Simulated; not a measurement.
ScAl: several calculations on one system

**1. Relaxation**

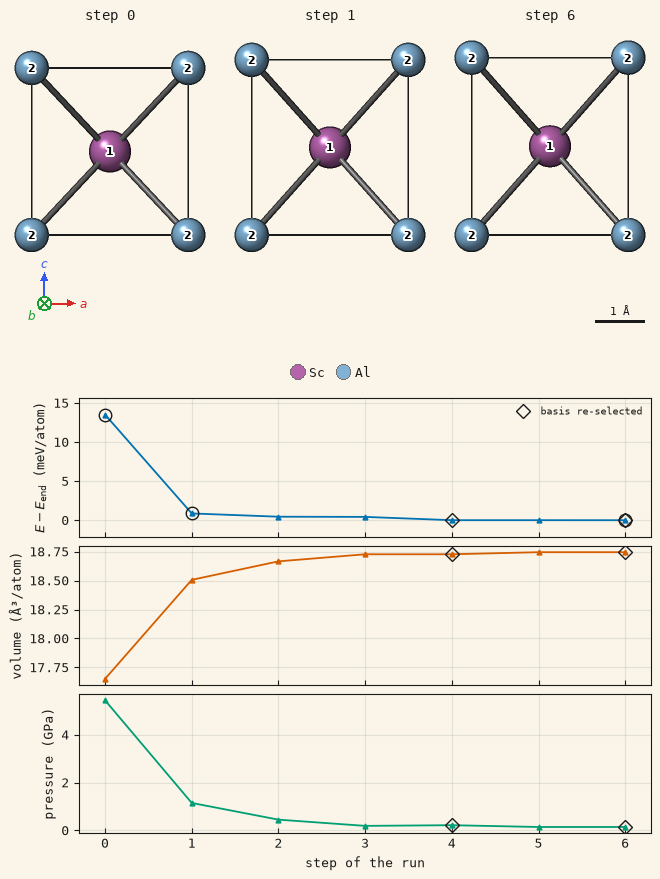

Frames of a relaxation of solid ScAl (set up in P4/mmm), marked on the history of the run. The picture is a ball-and-stick view of the cell of the calculation, seen along the b axis.

Case: biaxial strain in the a-b plane of -4.0 %; c and atoms relaxed.

Level of theory: DFT PBEsol, scalar-relativistic, plane waves, PAW.

The input:
```yaml
crystal:
  lattice:
    - [3.2106277387, 0.0, 0.0]
    - [0.0, 3.2106277387, 0.0]
    - [0.0, 0.0, 3.424669588]
  atoms:
    - { symbol: Sc, position: [0.5, 0.5, 0.5] }
    - { symbol: Al, position: [0.0, 0.0, 0.0] }
basis:
  ecutwfc: 420
kpoints:
  mp_grid: { grid: [16, 16, 16] }
hamiltonian:
  xc: pbesol
scf:
  occupations: { method: gaussian, width: 0.1 }
output:
  forces: true
  stress: true
  eigenvalues: true
relax:
  adjacent_minimum: "off"
  f_tol: 0.008
  max_steps: 40
  cell: { stress_tol: 0.015, fix: [a, b, gamma] }
```

Launched with:
```bash
dft run input.yaml --threads 1 --pin off --max-ram 2560MiB --backend cpu --events-out ev --progress --plain --runs-dir out
```

Question: What happens along the run?

Answer: The energy falls by 13.5 meV per atom in 4 accepted moves (6 points after the start). All forces vanish by symmetry, so only the cell relaxes. Pressure: 5.44 GPa at the start and 0.14 GPa at the end. At 2 points the geometry stayed and the basis and grid were re-selected for the new cell (energy shift of 0.4 meV per atom at most each time). No atom moves by more than 0.005 Å relative to the cell. The drawn cell changes as follows: a = b unchanged at 3.211 Å, c 3.425 → 3.637 Å (+6.2 %); the volume changes by +6.2 %. Some distances before and after: Sc1–Al2 2.844 → 2.909 Å. The space group stays P4/mmm (No. 123). The run took 54 s on 1 thread of Arm Neoverse V2 (shared host), peak memory 0.46 GiB. Energy changes below include the shifts from bases selected anew. From step 0 to 1: volume +4.8 %, energy −12.6 meV per atom. From step 1 to 6: volume +1.3 %, energy −0.9 meV per atom.

```
step  E − E(0), meV/atom  pressure, GPa  volume, Å³/atom                      note
   0                0.00           5.44           17.651                          
   1              -12.64           1.15           18.506                          
   2              -13.06           0.45           18.666                          
   3              -13.08           0.19           18.727                          
   4              -13.50           0.22           18.727  same geometry, new basis
   5              -13.50           0.14           18.745                          
   6              -13.51           0.14           18.745  same geometry, new basis
```

**2. Relaxation**

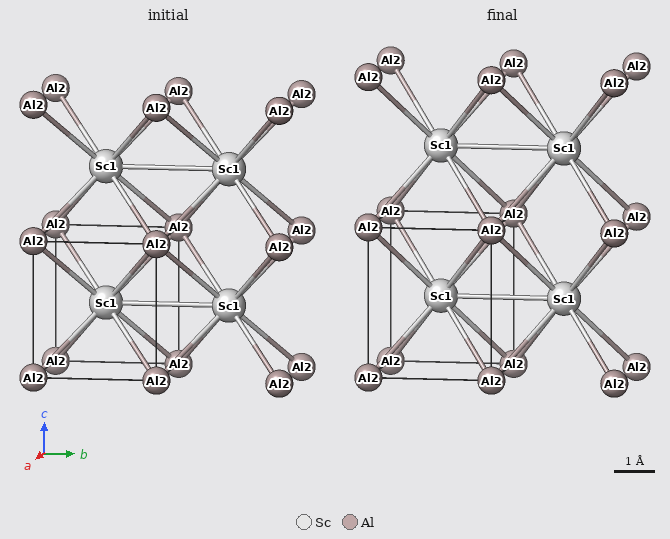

The structure of a crystal of ScAl (set up in P4/mmm) before (left) and after (right) a relaxation, at one scale.

A ball-and-stick model of the cell of the calculation, repeated 1 × 2 × 2 with one cell outlined, seen slightly off an axis.

Case: biaxial strain in the a-b plane of -6.0 %; c and atoms relaxed.

Computed with DFT PBEsol, scalar-relativistic, plane waves, PAW. Settings: plane-wave cutoff 420 eV; k-point mesh 16 × 16 × 16; occupations gaussian; smearing width 0.1 eV; no spin polarisation; cell relaxed at fixed a, b, gamma; force threshold 0.008 eV/Å; at most 40 steps.

> What changed between the two?

The atoms keep their places relative to the cell (all moves are under 0.005 Å). The drawn cell changes as follows: a = b unchanged at 3.144 Å, c 3.465 → 3.815 Å (+10.1 %); the volume changes by +10.1 %. Near-neighbour distances that change, for instance: Sc1–Al2 2.818 → 2.929 Å. The space group stays P4/mmm (No. 123). The energy falls by 41.4 meV per atom in 4 accepted moves (6 points after the start). All forces vanish by symmetry, so only the cell relaxes. The pressure goes from 8.89 to −0.07 GPa. The SCF was repeated twice at an unchanged geometry on a basis and grid sized afresh for the cell, which shifted the energy by 1.0 meV per atom at most.

**3. A change**

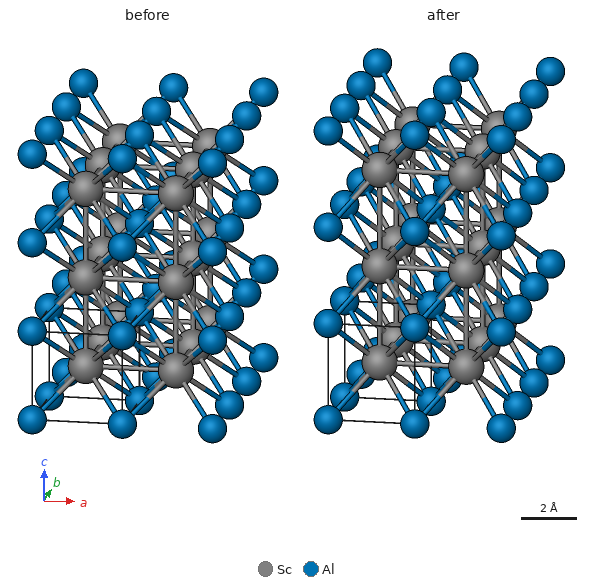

Left: crystalline ScAl (set up in Pm-3m). Right: the same structure after one change, at the same scale. The picture is a ball-and-stick view of the cell of the calculation, repeated 2 × 3 × 3 with one cell outlined, seen slightly off an axis.

The calculation used DFT PBEsol, scalar-relativistic, plane waves, PAW. (plane-wave cutoff 420 eV; k-point mesh 16 × 16 × 16; occupations gaussian; smearing width 0.1 eV; no spin polarisation)

Q: Which change leads from the left to the right?

A: Biaxial strain in the a–b plane, −4.0 %, is applied. The c axis and the atoms are relaxed.

Q: How do the computed properties respond?

A: Energy change: +7.1 meV per atom. The drawn cell changes as follows: a = b 3.344 → 3.211 Å (−4.0 %), c 3.344 → 3.637 Å (+8.7 %); the volume changes by +0.2 %. The atoms keep their places relative to the cell (all moves are under 0.005 Å). Among the bonded contacts that change: Sc–Sc 3.344 → 3.211 to 3.637 Å, Al–Sc 2.896 → 2.909 Å. The space group (tolerance 0.01 Å) goes from Pm-3m (No. 221) to P4/mmm (No. 123).
